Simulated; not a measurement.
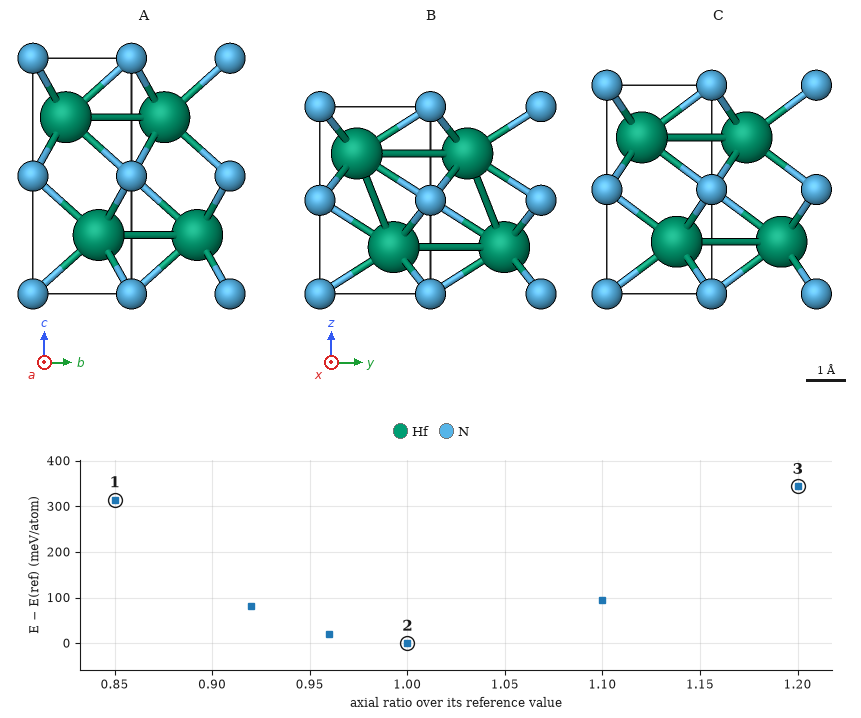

Energy scan for crystalline HfN (P6_3/mmc), in which the ratio of the cell's length along z to its lengths across, counted as 1 for the reference, is changed at fixed volume (a c/a path), with the atoms kept at their fractional coordinates. x, y and z are the Cartesian axes of the input. The frames are shuffled; the numbered points of the plot belong to them. A ball-and-stick model of the cell of the calculation, repeated 3 × 2 × 1 with one cell outlined, seen along the a axis.

Theory: DFT r2SCAN, scalar-relativistic, plane waves, PAW. Settings: plane-wave cutoff 500 eV; k-point mesh 18 × 18 × 10; occupations gaussian; smearing width 0.15 eV; no spin polarisation. Energies (free energies at the smearing named) are counted from the relaxed crystal.

### Match the frames to the points.

Point 1 is frame B (the relative ratio 0.85, 315 meV/atom); 2 is frame C (the relative ratio 1.00, 0 meV/atom); 3 is frame A (the relative ratio 1.20, 344 meV/atom). The lowest computed point lies at the relative ratio 1.00 (0 meV/atom). The end points stand at 315 meV/atom (0.85) and 344 meV/atom (1.20). The distortion keeps the space group P6_3/mmc. At the relative ratio 1.20 the cell of the drawing goes a 3.144 → 2.959 Å, b 3.144 → 2.959 Å, c 5.425 → 6.126 Å.

Cost: 6 of the runs behind this (r2SCAN single point; inputs of 4 atoms) took 46 to 64 s of wall time each (median 51 s), on one thread of Intel Xeon Platinum 8259CL (Skylake/Cascade Lake). Launch command: `dft run input.yaml --threads 1 --pin off --max-ram 2560MiB --backend cpu --events-out ev --progress --plain --runs-dir out`. The hosts were shared, so the times are rough. The program was a development build.
